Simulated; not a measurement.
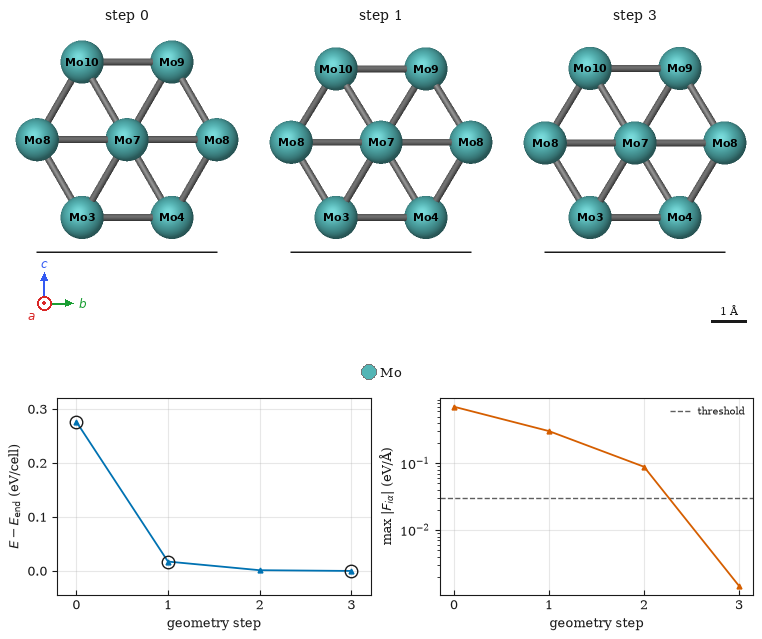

Frames of a constrained relaxation of a slab of composition Mo (cut from the Im-3m phase), marked on the history of the run. The picture is a ball-and-stick view of the cell of the calculation, outlined in the plane, without the vacuum, seen along the a axis.

Case: clean slab, lower planes held. The slab is the (1 1 0) face of Mo. 4 atoms are held fixed.

Method: DFT PBE, scalar-relativistic, plane waves, PAW. Set-up: plane-wave cutoff 420 eV; k-point mesh 4 × 4 × 1; occupations gaussian; smearing width 0.1 eV; no spin polarisation; dipole correction; atoms relaxed in a fixed cell; force threshold 0.03 eV/Å; at most 70 steps.

**What happens along the run?**

The largest moves, 0.19 Å, are those of Mo atoms. The cell stays as it was. Some distances before and after: Mo–Mo 2.737 → 2.662 Å. Bond angles that change, for instance: Mo–Mo–Mo 70.5° → 72.8°. After 3 geometry steps the energy has fallen by 0.277 eV per cell of the calculation. The largest force component goes from 0.7 to 0.0015 eV/Å. The run took 43 s on 4 threads of Arm Neoverse V1 (shared host), peak memory 1.4 GiB. From step 0 to 1: Mo atoms move most (0.20 Å), energy −0.259 eV per cell of the calculation. From step 1 to 3: Mo atoms move most (0.02 Å), energy −17.4 meV per cell of the calculation.

| step | E − E(0), meV/atom | largest force component, eV/Å |
| --- | --- | --- |
| 0 | 0.00 | 0.7036 |
| 1 | -21.61 | 0.3035 |
| 2 | -22.94 | 0.0888 |
| 3 | -23.06 | 0.0015 |
